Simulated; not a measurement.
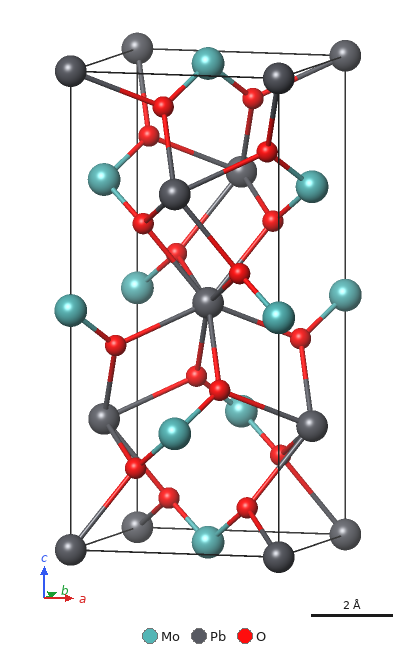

Ball-and-stick drawing of the structure, looking slightly off an axis. One conventional unit cell is framed, with atoms on its boundary repeated.

Cell: a = 5.43 Å, b = 5.43 Å, c = 11.97 Å, α = 90.00°, β = 90.00°, γ = 90.00°.

Contacts drawn as bonds: Mo–O up to 2.24 Å, O–Pb up to 2.76 Å (cut-off distances).

The composition is MoPbO4.

Q: What are the crystal system and the lattice centring?

A: Body-centred tetragonal.

Q: What is O bonded to?

A: Each O has two Pb and one Mo (about 2.6 Å to Pb, 1.8 Å to Mo).

Q: Describe the connectivity.

A: The bonds build a three-dimensional framework.

Provenance: a structure as deposited in the Crystallography Open Database. Earlier steps of the study may have refined or changed the cell and positions. It was the input of a calculation with the program.

The run behind this (12 atoms in its input) took 2.4 min of wall time on 4 threads of Intel Xeon 6975P-C (Granite Rapids), with a peak memory of 4.7 GiB. The host was shared, so the time is rough. The program was a development build.
